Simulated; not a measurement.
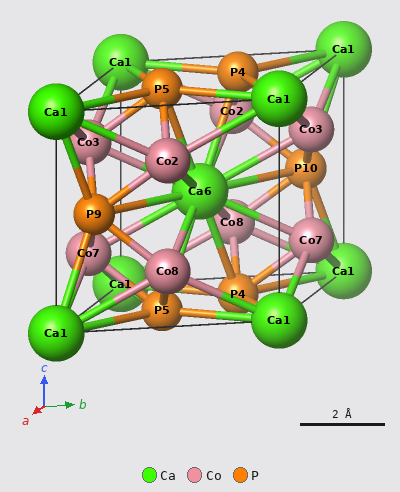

Figure 1. The input geometry (ball-and-stick view of the cell of the calculation, seen slightly off an axis; atoms are numbered from 1 in the order of the input).

Single-point calculation, with input and output: CaCo2P2

- system: CaCo2P2 (10 atoms in the cell)
- method: DFT PBE, scalar-relativistic, plane waves, PAW, spin-polarised

The structure derives from a Materials Project entry. Figures and captions count atoms from 1; the log counts them from 0 in places.

### Input
```yaml
crystal:
  lattice:
    - [1.92557704, -1.92557704, -4.7923635802]
    - [1.92557704, -1.92557704, 4.7923635802]
    - [-3.85115408, -3.85115408, 0.0]
  atoms:
    - { symbol: Ca, position: [0.0, 0.0, 0.0] }
    - { symbol: Co, position: [0.0, 0.5, -0.25], spin: 1.5 }
    - { symbol: Co, position: [-0.5, 0.0, -0.25], spin: 1.5 }
    - { symbol: P, position: [-0.6317743497, 0.6317743497, 0.0] }
    - { symbol: P, position: [-0.3682256503, 0.3682256503, 0.0] }
    - { symbol: Ca, position: [0.5, 0.5, 0.5] }
    - { symbol: Co, position: [0.5, 1.0, 0.25], spin: -1.5 }
    - { symbol: Co, position: [0.0, 0.5, 0.25], spin: -1.5 }
    - { symbol: P, position: [-0.1317743497, 1.1317743497, 0.5] }
    - { symbol: P, position: [0.1317743497, 0.8682256503, 0.5] }
basis:
  ecutwfc: 420
  ecutrho_ratio: 4
kpoints:
  mp_grid: { grid: [8, 8, 6] }
hamiltonian:
  xc: pbe
scf:
  occupations: { method: gaussian, width: 0.05 }
  lower_state_search: "off"
output:
  forces: true
  stress: true
  eigenvalues: true
  populations: true
magnetization:
  spin_polarized: true
```

Hardware: 2 threads of Intel Xeon @ 2.50GHz (Skylake/Cascade Lake), 189 GiB of memory available, shared host.

Command:
```bash
dft run input.yaml --threads 2 --pin off --max-ram 5120MiB --backend cpu --events-out ev --progress --plain --runs-dir out
```

### What the program printed
```
Engine: dft, x86_64-unknown-linux-gnu
Pseudopotentials: kind: paw
Pseudopotential: Ca, paw, valence charge 10, recommended cutoff 420 eV (normal), Ca.paw
Pseudopotential: Co, paw, valence charge 17, recommended cutoff 420 eV (normal), Co.paw
Pseudopotential: P, paw, valence charge 5, recommended cutoff 420 eV (normal), P.paw
Functional definition: PBE
  parameter kappa = 0.804
  parameter beta = 0.06672455060314922
  exchange = pbe_x(kappa = kappa, mu = beta*pi^2/3)
  correlation = pbe_c(beta = beta)
Crystal: 10 atoms, lattice volume = 142.155 Å³
Basis set: ecut = 420 eV, 2767 PW (Γ), exchange–correlation on 80×80×80 points (8 copies of the dense FFT grid, shifted against one another)
Bands: 69, of which v1, the nominal top of the filled ones, is band 54 counted from 1 (53 counted from 0)
Symmetry: 8 space group operations
Space group: Cmme (ITA 67), of the structure as read, at distance tolerance 5.2e-5 Å
Magnetic group: BNS 67.510 (UNI 608), of the structure as read, at distance tolerance 5.2e-5 Å
k-points: 84 of 384
Non-local potential: Ca, projectors of the file, l = 0: 3, l = 1: 2, l = 2: 2
Non-local potential: Co, projectors of the file, l = 0: 3, l = 1: 2, l = 2: 3, l = 3: 1
Non-local potential: P, projectors of the file, l = 0: 2, l = 1: 2, l = 2: 2
PAW form: soft (Blöchl's): semilocal exchange-correlation on the pseudo side does not see the compensation charge
PAW one-centre angular grid: Ca, 110 points (default); XC on 64 Gauss nodes
PAW one-centre angular grid: Co, 590 points (default); XC on 64 Gauss nodes
PAW one-centre angular grid: P, 110 points (default); XC on 64 Gauss nodes
Initial density: superposition of atomic densities (chi_scale 0.1, normalization cell, long waves kept (reshape's long-wave potential 0.00 eV rms))
Starting moments: Σ|m| = 6 μB on 4 of 10 sites
Starting magnetic order: antiferromagnet; a translation exchanges its spin sublattices: spin-degenerate at every k-point
Initial wavefunctions: pseudopotential atomic-orbital guess
Functional: x = pbe(κ = 0.804, μ = 0.2195149727645171), c = pbe(β = 0.06672455060314922)
SCF iter   1: F=—  HF=-27171.165146 eV  |F-HF|=—  |Δ(HF+E_count)|=         —  Δρ=7.25e-2 (↑7.25e-2 ↓7.25e-2)  dr2=1.67e1  dr2_m=1.32e0  M=0.000 μB ∫|m|=4.130 μB  β_m=0.30  ethr=3.10e-3  ⟨swp⟩=7.9  Hψ=26702  notcnv=0  defer=38
preconditioner: auto → Kerker (q_TF=auto, 2.606 Å⁻¹)  [metal: Δε(μ)=0.002 eV  Ē_g=9.895 eV  σ=0.050 eV  W_gap=0.02  n_scr=40 (ndim 8)  ℏωp=26.4 eV  f_vac=0.000  D(μ)=5.42/eV (n_scr^D=42)]
spin=Collinear: Kerker preconditioning applied to the charge; magnetization (m = ρ↑ − ρ↓) channel mixes plain (no charge-response kernel on spin).
SCF iter   2: F=—  HF=-27169.894288 eV  |F-HF|=—  |Δ(HF+E_count)|=    1.27e0  Δρ=4.62e-2 (↑4.62e-2 ↓4.62e-2)  dr2=4.62e0  dr2_m=1.59e0  M=0.000 μB ∫|m|=3.382 μB  β_m=0.30  ethr=3.10e-3  ⟨swp⟩=2.5  Hψ=11714  notcnv=0  defer=747
SCF iter   3: F=—  HF=-27169.542308 eV  |F-HF|=—  |Δ(HF+E_count)|=   3.52e-1  Δρ=2.84e-2 (↑2.84e-2 ↓2.84e-2)  dr2=8.23e-1  dr2_m=8.53e-1  M=0.000 μB ∫|m|=3.373 μB  β_m=0.30  ethr=3.10e-3  ⟨swp⟩=2.0  Hψ=8459  notcnv=0  defer=744
SCF iter   4: F=—  HF=-27169.460847 eV  |F-HF|=—  |Δ(HF+E_count)|=   8.15e-2  Δρ=2.33e-2 (↑2.33e-2 ↓2.33e-2)  dr2=2.72e-1  dr2_m=6.41e-1  M=0.000 μB ∫|m|=3.160 μB  β_m=0.30  ethr=7.62e-4  ⟨swp⟩=3.1  Hψ=9183  notcnv=0  defer=744
SCF iter   5: F=—  HF=-27169.496818 eV  |F-HF|=—  |Δ(HF+E_count)|=   3.60e-2  Δρ=1.94e-2 (↑1.94e-2 ↓1.94e-2)  dr2=1.33e-1  dr2_m=4.58e-1  M=0.000 μB ∫|m|=3.013 μB  β_m=0.30  ethr=2.52e-4  ⟨swp⟩=2.0  Hψ=5572  notcnv=0  defer=744
SCF iter   6: F=—  HF=-27169.502304 eV  |F-HF|=—  |Δ(HF+E_count)|=   5.49e-3  Δρ=1.57e-2 (↑1.57e-2 ↓1.57e-2)  dr2=2.12e-2  dr2_m=3.11e-1  M=0.000 μB ∫|m|=2.913 μB  β_m=0.30  ethr=1.23e-4  ⟨swp⟩=2.0  Hψ=7101  notcnv=0  defer=745
SCF iter   7: F=—  HF=-27169.531118 eV  |F-HF|=—  |Δ(HF+E_count)|=   2.88e-2  Δρ=1.36e-2 (↑1.36e-2 ↓1.36e-2)  dr2=1.46e-2  dr2_m=2.36e-1  M=0.000 μB ∫|m|=2.789 μB  β_m=0.30  ethr=1.96e-5  ⟨swp⟩=2.4  Hψ=7670  notcnv=0  defer=724
SCF iter   8: F=—  HF=-27169.550879 eV  |F-HF|=—  |Δ(HF+E_count)|=   1.98e-2  Δρ=1.18e-2 (↑1.18e-2 ↓1.18e-2)  dr2=3.69e-3  dr2_m=1.80e-1  M=0.000 μB ∫|m|=2.677 μB  β_m=0.30  ethr=1.35e-5  ⟨swp⟩=2.0  Hψ=7214  notcnv=0  defer=721
Mixer restart at iter 8: flushing history
spin-set hold released at iteration 8 (site moments contracting): the magnetisation degrees of freedom join the quasi-Newton model from the next iteration; the mixer history was flushed
SCF iter   9: F=—  HF=-27169.562844 eV  |F-HF|=—  |Δ(HF+E_count)|=   1.20e-2  Δρ=1.04e-2 (↑1.04e-2 ↓1.04e-2)  dr2=2.56e-4  dr2_m=1.40e-1  M=0.000 μB ∫|m|=2.574 μB  β_m=0.38  ethr=3.42e-6  ⟨swp⟩=2.0  Hψ=6922  notcnv=0  defer=718
SCF iter  10: F=—  HF=-27169.605747 eV  |F-HF|=—  |Δ(HF+E_count)|=   4.29e-2  Δρ=8.15e-3 (↑8.15e-3 ↓8.15e-3)  dr2=1.58e-1  dr2_m=3.35e-2  M=0.000 μB ∫|m|=2.262 μB  β_m=0.53  ethr=2.37e-7  ⟨swp⟩=3.8  Hψ=13689  notcnv=0  defer=718
SCF iter  11: F=—  HF=-27169.600731 eV  |F-HF|=—  |Δ(HF+E_count)|=   5.02e-3  Δρ=2.29e-3 (↑2.29e-3 ↓2.29e-3)  dr2=1.32e-2  dr2_m=2.99e-3  M=0.000 μB ∫|m|=1.932 μB  β_m=0.69  ethr=2.37e-7  ⟨swp⟩=4.0  Hψ=14088  notcnv=0  defer=721
SCF iter  12: F=—  HF=-27169.600887 eV  |F-HF|=—  |Δ(HF+E_count)|=   1.56e-4  Δρ=7.75e-4 (↑7.75e-4 ↓7.75e-4)  dr2=1.78e-3  dr2_m=2.80e-4  M=0.000 μB ∫|m|=1.843 μB  β_m=0.84  ethr=2.37e-7  ⟨swp⟩=2.1  Hψ=10659  notcnv=0  defer=722
SCF iter  13: F=—  HF=-27169.601077 eV  |F-HF|=—  |Δ(HF+E_count)|=   1.89e-4  Δρ=4.26e-4 (↑4.26e-4 ↓4.26e-4)  dr2=7.22e-4  dr2_m=9.90e-6  M=0.000 μB ∫|m|=1.809 μB  β_m=0.92  ethr=2.37e-7  ⟨swp⟩=2.0  Hψ=9661  notcnv=0  defer=722
SCF iter  14: F=—  HF=-27169.601039 eV  |F-HF|=—  |Δ(HF+E_count)|=   3.78e-5  Δρ=8.80e-5 (↑8.80e-5 ↓8.80e-5)  dr2=2.38e-5  dr2_m=1.01e-6  M=0.000 μB ∫|m|=1.800 μB  β_m=0.69  ethr=2.37e-7  ⟨swp⟩=2.0  Hψ=6640  notcnv=0  defer=722
SCF iter  15: F=—  HF=-27169.601036 eV  |F-HF|=—  |Δ(HF+E_count)|=   2.86e-6  Δρ=1.17e-5 (↑1.17e-5 ↓1.17e-5)  dr2=1.20e-7  dr2_m=1.54e-7  M=0.000 μB ∫|m|=1.797 μB  β_m=0.84  ethr=2.20e-8  ⟨swp⟩=2.0  Hψ=6653  notcnv=0  defer=722
iter 16 did not close the SCF: its close was put off for a magnetic moment that had not settled (scf_convergence_deferred on its scf_iter line)
SCF iter  16: F=-27169.601036 eV  HF=-27169.601036 eV  |F-HF|=2.29e-8  |Δ(HF+E_count)|=   1.75e-7  Δρ=5.07e-6 (↑5.07e-6 ↓5.07e-6)  dr2=4.59e-8  dr2_m=8.26e-9  M=0.000 μB ∫|m|=1.797 μB  β_m=0.81  ethr=9.26e-11  ⟨swp⟩=12.2  Hψ=29720  notcnv=0
iter 17 met the thresholds in force, and the SCF goes on: an eigenvalue changes by 0.61 meV, over its tolerance of 0.50 meV (output.eigenvalues, Limitations)
SCF iter  17: F=-27169.601036 eV  HF=-27169.601036 eV  |F-HF|=3.69e-8  |Δ(HF+E_count)|=   2.70e-9  Δρ=2.96e-6 (↑2.96e-6 ↓2.96e-6)  dr2=4.50e-8  dr2_m=2.47e-10  M=0.000 μB ∫|m|=1.797 μB  β_m=0.90  ethr=4.25e-11  ⟨swp⟩=2.0  Hψ=15941  notcnv=0
SCF iter  18: F=-27169.601036 eV  HF=-27169.601036 eV  |F-HF|=4.38e-9  |Δ(HF+E_count)|=   2.72e-9  Δρ=1.06e-6 (↑1.06e-6 ↓1.06e-6)  dr2=6.07e-9  dr2_m=2.96e-11  M=0.000 μB ∫|m|=1.797 μB  ethr=4.17e-11  ⟨swp⟩=2.0  Hψ=14591  notcnv=0
SCF 1 converged in 18 iterations: F = -27169.601036 eV  dr2 = 6.07e-9
  greatest PAW one-centre occupation: 1.001 electrons in one spin orbital (limit 2), on the Co atom at site 7 (counted from 0), in its partial waves of l = 1
```

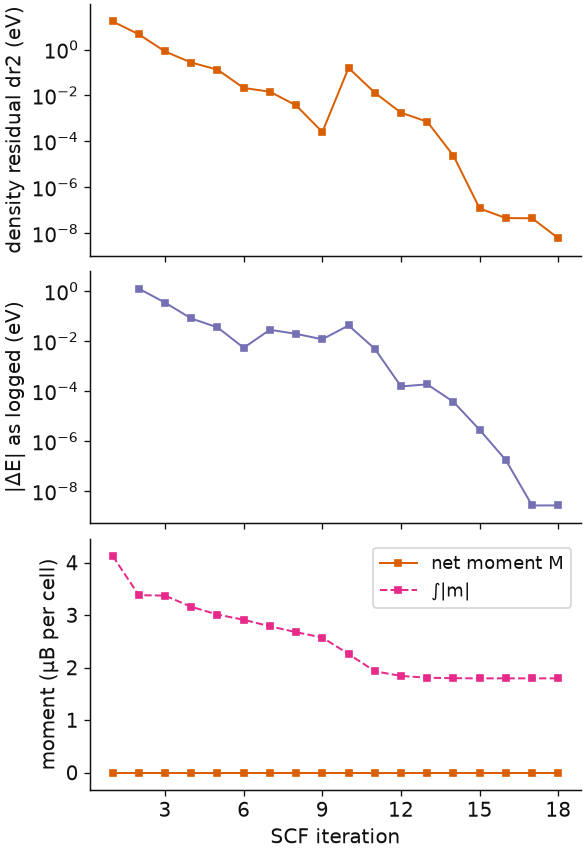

Figure 2. Convergence of the self-consistent field: density residual dr2, size of the energy change and magnetic moment against the SCF iteration. The residual comes down, with one marked jump up, by a factor of about 600, at step 10. The net moment stays at 0.0 μB per cell.

```
SCF converged after 18 iterations
an eigenvalue changed by more than its tolerance at an iteration that met the thresholds in force, so the SCF went on 1 time: the last check found none over its tolerance
Magnetization: 0.0000 μB (54.0000 up, 54.0000 down)
Absolute magnetization: 1.7989 μB (∫|ρ↑−ρ↓|, with the PAW one-centre terms)
Spin contamination: 0.6256 ħ² per cell (⟨S²⟩ above its minimum at these occupations)
Per-site moments (μB) at R_I (Å): [(3.55744848231114e-16, 1.238250274843237), (0.4022555915824501, 0.9216306011262226), (0.4022555915824503, 0.9216306011262226), (7.354361248429748e-17, 0.9216306011262226), (-1.4104124275743666e-18, 0.9216306011262226), (-3.5490768298983017e-16, 1.2382502748432367), (-0.40225559158245017, 0.9216306011262226), (-0.4022555915824503, 0.9216306011262226), (-7.688486298491762e-17, 0.9216306011262226), (-2.9281498852662635e-18, 0.9216306011262226)]
Free energy (F): -27169.601036 eV
Harris-Foulkes:  -27169.601036 eV  (|F-HF|=4.38e-9)
Internal energy: -27169.590639 eV  (E = F + TS)
E sigma→0 (E₀):  -27169.595838 eV
Entropy (-TS):   -0.010397 eV (-1.040 meV/atom)
Fermi energy:    13.567266 eV
--- Per-component energies (eV) ---
  E_band       = -1361.071579
  E_kinetic    = 2679.506167
  E_local      = -17494.265960  (includes V_loc(G=0)·N_el)
  E_nonlocal   = 2085.464324
  E_hartree    = 7458.778922
  E_xc         = -1166.998790
  E_vxc        = -1420.740340  (∫ρ·V_xc dr)
  E_paw        = -10062.536935  (= ΣΔE_a)
  E_vpaw       = -2128.605852  (= ΣTr[D̂ρ^β])
  E_aug_tail   = 0.000313  (compensation charges beyond the density's cutoff)
  E_ewald      = -10669.538680
  E_smearing   = -0.010397  (= −TS)
  E_closure    = 0.000000  (closes the sum)
  Σ components = -27169.601036   (vs F -27169.601036, Δ=0.00e0)
--- Forces (eV/Å), atoms counted from 1 ---
  atom   1  Ca    -0.00000000    -0.00000000     0.00000000
  atom   2  Co     0.00000000     0.00000000     0.00000000
  atom   3  Co     0.00000000     0.00000000     0.00000000
  atom   4  P     -0.00000000    -0.00000000    -0.15624950
  atom   5  P     -0.00000000    -0.00000000     0.15624950
  atom   6  Ca     0.00000000     0.00000000     0.00000000
  atom   7  Co    -0.00000000     0.00000000     0.00000000
  atom   8  Co     0.00000000     0.00000000     0.00000000
  atom   9  P      0.00000000     0.00000000    -0.15624950
  atom  10  P      0.00000000     0.00000000     0.15624950
  max |Σ_I F_I| component: 4.16e-17 eV/Å
--- Stress (GPa, compression-positive) ---
       -0.785111      -0.446424       0.000000
       -0.446424      -0.785111       0.000000
        0.000000       0.000000       0.623782
  P = ⅓ Tr σ = -0.3155 GPa (-3.155 kbar)
--- Band table (eV; the first three rows and the last of 168) ---
  k-point 0 ↑: bands = ["-81.7066", "-81.7010", "-81.2191", "-81.2134", "-45.1857", "-45.1152", "-45.0697", "-45.0627", "-44.8374", "-44.8306", "-44.5994", "-44.5923", "-44.5709", "-44.4989", "-44.4928", "-44.4859", "-26.7967", "-26.7819", "-7.9754", "-7.9679", "-7.8884", "-7.8652", "-7.8628", "-7.8581", "0.0572", "1.6142", "3.3305", "3.4188", "6.6375", "7.0745", "7.3161", "8.6621", "9.1745", "9.1784", "9.2334", "9.8651", "10.0220", "10.0772", "10.0801", "10.2343", "10.6974", "10.9115", "11.0982", "11.3672", "11.9725", "12.1001", "12.1263", "12.2400", "12.2615", "12.3182", "12.4675", "12.6576", "12.6846", "13.0139", "13.4596", "13.8187", "14.0999", "14.3101", "14.8439", "14.8580", "17.3203", "17.6516", "17.6870", "17.8507", "17.9201", "17.9892", "18.4330", "18.7609", "19.1478"]
  k-point 1 ↑: bands = ["-81.7066", "-81.7009", "-81.2192", "-81.2134", "-45.1857", "-45.1152", "-45.0691", "-45.0620", "-44.8374", "-44.8306", "-44.6001", "-44.5930", "-44.5709", "-44.4989", "-44.4928", "-44.4859", "-26.7957", "-26.7829", "-7.9718", "-7.9608", "-7.8861", "-7.8766", "-7.8699", "-7.8598", "0.1653", "1.5253", "3.3268", "3.4028", "6.7277", "6.9976", "7.4528", "8.6756", "8.9680", "9.1783", "9.2375", "9.8174", "9.9193", "10.0638", "10.1259", "10.2857", "10.7301", "10.8562", "11.2084", "11.4228", "11.9251", "12.0465", "12.1060", "12.1806", "12.2314", "12.3062", "12.4564", "12.5447", "12.5934", "13.1085", "13.5147", "13.7139", "13.8582", "14.5008", "14.7230", "15.4835", "17.4138", "17.4905", "17.5144", "17.9318", "18.0776", "18.2979", "18.5660", "18.8461", "19.0168"]
  k-point 2 ↑: bands = ["-81.7067", "-81.7009", "-81.2192", "-81.2134", "-45.1857", "-45.1152", "-45.0677", "-45.0607", "-44.8374", "-44.8306", "-44.6015", "-44.5943", "-44.5709", "-44.4989", "-44.4928", "-44.4859", "-26.7929", "-26.7855", "-7.9593", "-7.9416", "-7.9046", "-7.8891", "-7.8799", "-7.8647", "0.4621", "1.2599", "3.3235", "3.3671", "6.9278", "6.9642", "7.8490", "8.5463", "8.5605", "9.1783", "9.1821", "9.2452", "10.0724", "10.1551", "10.2256", "10.3732", "10.6638", "10.8346", "11.4574", "11.5689", "11.9028", "11.9825", "12.0031", "12.0640", "12.1615", "12.1777", "12.3561", "12.4277", "12.6465", "13.1883", "13.2797", "13.6526", "13.9172", "14.0474", "15.6835", "16.5543", "17.2104", "17.2800", "17.6262", "17.9450", "18.1632", "18.3239", "18.3546", "18.5745", "18.6854"]
  k-point 83 ↓: bands = ["-81.7067", "-81.7009", "-81.2192", "-81.2134", "-45.1857", "-45.1152", "-45.0670", "-45.0601", "-44.8374", "-44.8306", "-44.6022", "-44.5950", "-44.5709", "-44.4989", "-44.4928", "-44.4858", "-26.7890", "-26.7889", "-7.9320", "-7.9317", "-7.9180", "-7.9177", "-7.8837", "-7.8836", "1.6088", "1.6119", "2.1220", "2.1228", "7.9047", "7.9219", "8.0399", "8.0866", "8.5986", "8.6364", "9.2079", "9.2430", "9.6746", "9.7828", "10.4829", "10.6796", "10.6964", "11.1008", "11.1904", "11.3971", "11.4326", "11.6473", "11.9129", "12.0362", "12.1191", "12.2830", "13.1251", "13.2587", "13.3354", "13.8155", "14.1196", "14.2212", "14.2224", "14.2839", "15.1922", "15.3438", "16.3621", "16.4289", "17.0291", "17.0658", "18.3063", "18.3167", "18.3439", "18.3696", "18.4190"]
--- Löwdin populations: 10 sites ---
  site symbol       q [e]    m [muB]
     0     Ca      8.4588     0.0000
     1     Co     16.7085     0.3967
     2     Co     16.7085     0.3967
     3      P      5.5103     0.0000
     4      P      5.5103     0.0000
     5     Ca      8.4588     0.0000
     6     Co     16.7085    -0.3967
     7     Co     16.7085    -0.3967
     8      P      5.5103     0.0000
     9      P      5.5103     0.0000
  spilling = 0.020436 (of n_electrons = 108.000000)
```

### File populations.tsv
```
# site	symbol	l	j	q_up	q_dn
# orbitals = lowdin
# n_electrons = 108.000000
# spilling = 0.020436
0	Ca	0_3S	-	0.993489	0.993489
0	Ca	0_4S	-	0.240800	0.240800
0	Ca	1_3P	-	2.995105	2.995105
1	Co	0_3S	-	0.989959	0.990046
1	Co	0_4S	-	0.306888	0.304453
1	Co	1_3P	-	2.997520	2.997474
1	Co	2_3D	-	4.258263	3.863916
2	Co	0_3S	-	0.989959	0.990046
2	Co	0_4S	-	0.306888	0.304453
2	Co	1_3P	-	2.997520	2.997474
2	Co	2_3D	-	4.258263	3.863916
3	P	0_3S	-	0.794380	0.794380
3	P	1_3P	-	1.960776	1.960776
4	P	0_3S	-	0.794380	0.794380
4	P	1_3P	-	1.960776	1.960776
5	Ca	0_3S	-	0.993489	0.993489
5	Ca	0_4S	-	0.240800	0.240800
5	Ca	1_3P	-	2.995105	2.995105
6	Co	0_3S	-	0.990046	0.989959
6	Co	0_4S	-	0.304453	0.306888
6	Co	1_3P	-	2.997474	2.997520
6	Co	2_3D	-	3.863916	4.258263
7	Co	0_3S	-	0.990046	0.989959
7	Co	0_4S	-	0.304453	0.306888
7	Co	1_3P	-	2.997474	2.997520
7	Co	2_3D	-	3.863916	4.258263
8	P	0_3S	-	0.794380	0.794380
8	P	1_3P	-	1.960776	1.960776
9	P	0_3S	-	0.794380	0.794380
9	P	1_3P	-	1.960776	1.960776
```

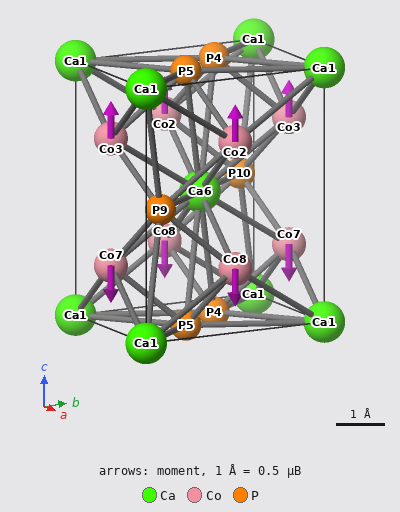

Figure 3. Magnetic moments of the sites as pink arrows (ball-and-stick view of the cell of the calculation, seen slightly off an axis; atoms are numbered from 1 in the order of the input); small moments hardly show. The run is collinear, so the axis drawn is arbitrary. Site moments: Co3 (0.40 μB); Co7, Co8 (−0.40 μB); Co2 (0.40 μB). They are counted near the atoms and needn't add up to the moment of the cell.

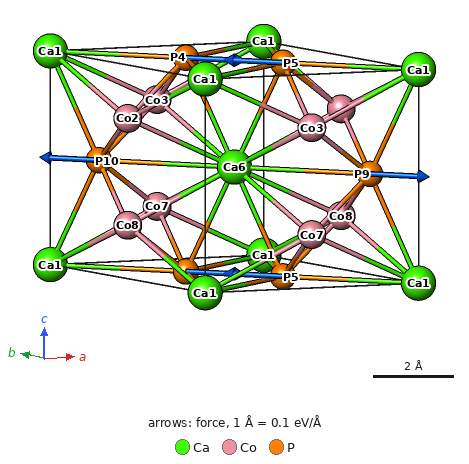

Figure 4. Forces on the atoms as blue arrows (ball-and-stick view of the cell of the calculation, seen at an oblique angle; atoms are numbered from 1 in the order of the input). The largest act on all 4 P atoms (0.16 eV/Å). The geometry is not a stationary point of this energy.

### Summary

```json
{"quantity": "outcome", "value": "converged"}
{"quantity": "space group (tolerance 0.01 Å)", "value": "I4/mmm (139)"}
{"quantity": "electrons treated", "value": "108"}
{"quantity": "free energy", "value": "−27169.6010 eV"}
{"quantity": "Fermi energy", "value": "13.567 eV"}
{"quantity": "gap on the k-point mesh", "value": "none (metallic)"}
{"quantity": "net moment of the cell", "value": "0.00 μB"}
{"quantity": "integrated absolute moment", "value": "1.80 μB"}
{"quantity": "pressure", "value": "−0.32 GPa"}
{"quantity": "largest force (length of the vector)", "value": "0.156 eV/Å"}
{"quantity": "wall time", "value": "1.7 min (CPU time 3.3 min)"}
{"quantity": "peak memory", "value": "1.2 GiB"}
```
